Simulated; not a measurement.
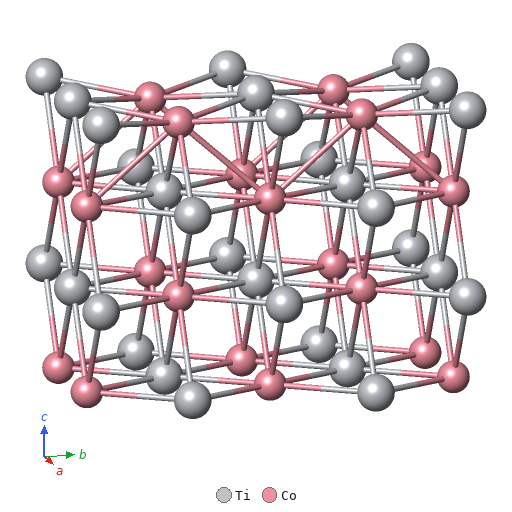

System: N on a slab of content TiCo. The picture shows the clean slab (repeated in the plane, vacuum cut away).

Structure:
```xyz
8
Lattice="2.9385 0.0000 0.0000 0.0000 4.1557 0.0000 0.0000 0.0000 23.2335" Properties=species:S:1:pos:R:3 pbc="T T T"
Ti    0.0000    2.0779    8.5000
Co    1.4692    0.0000    8.5000
Ti    0.0000    0.0000   10.5777
Co    1.4692    2.0779   10.5777
Ti    0.0000    2.0779   12.6646
Co    1.4692    0.0000   12.6843
Ti    0.0000    0.0000   14.7856
Co    1.4692    2.0779   14.4965
```

How it was computed, with an electronic-structure code: adsorption at several starting sites on a slab cut from the named crystal, one adsorbate a surface cell, the lower planes held, the adsorption energy counts from the clean slab and the free, spin-polarised adsorbate, negative where bound, plane waves with PAW datasets, Γ-centred k mesh. Level: PBEsol, no spin polarisation.

- crystal formula: TiCo
- crystal space group number: 221
- Miller index h: 1
- Miller index k: 1
- Miller index l: 0
- top plane: TiCo
- bottom plane: TiCo
- planes: 4
- surface cell: (1, 1)
- slab thickness as cut: 6.23 Å
- vacuum: 17 Å
- surface area: 12.21 Å²
- wave cutoff: 420 eV
- k mesh: 10×7×1
- occupations: Gaussian
- smearing width: 0.1 eV
- boundary: dipole corrected
- adsorbate: N

Sites are named by a rule of distances and placed in fractions of the cell vectors a and b; the slab's top layers relax too; key: 1 = top site at (0.00, 0.00); 2 = hollow site at (0.50, 0.17).

What does the calculation give for the adsorption energy of each starting site?

The adsorbate slid sideways from no. 2 (by 0.4 Å). Among these starts the lowest is no. 2, at −7.058 eV; no. 1 is 4.110 eV higher.

```csv
starting site,adsorption energy (eV),height over highest slab atom (Å),lateral move (Å),dipole change (e Å)
no. 1,-2.948,1.702,0.00,-0.266
no. 2,-7.058,0.730,0.42,-0.093
```

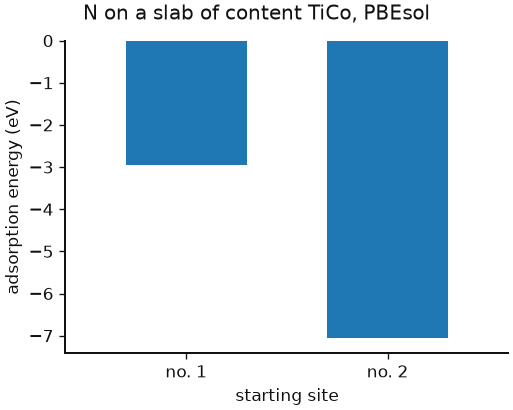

Limits of the calculation: no spin polarisation, a magnetic state may lie lower; starting moments lost; xc potential rough in thin density.

Cost: 3 timed runs behind this (PBEsol relaxation; inputs of 8 to 9 atoms) needed 2.5 to 3.9 min of wall time each, on 2 threads of Intel Xeon 6975P-C (Granite Rapids). Launch command: `dft run input.yaml --threads 2 --pin off --max-ram 5120MiB --backend cpu --events-out ev --progress --plain --runs-dir out`. The hosts were shared, and the program was a development build.
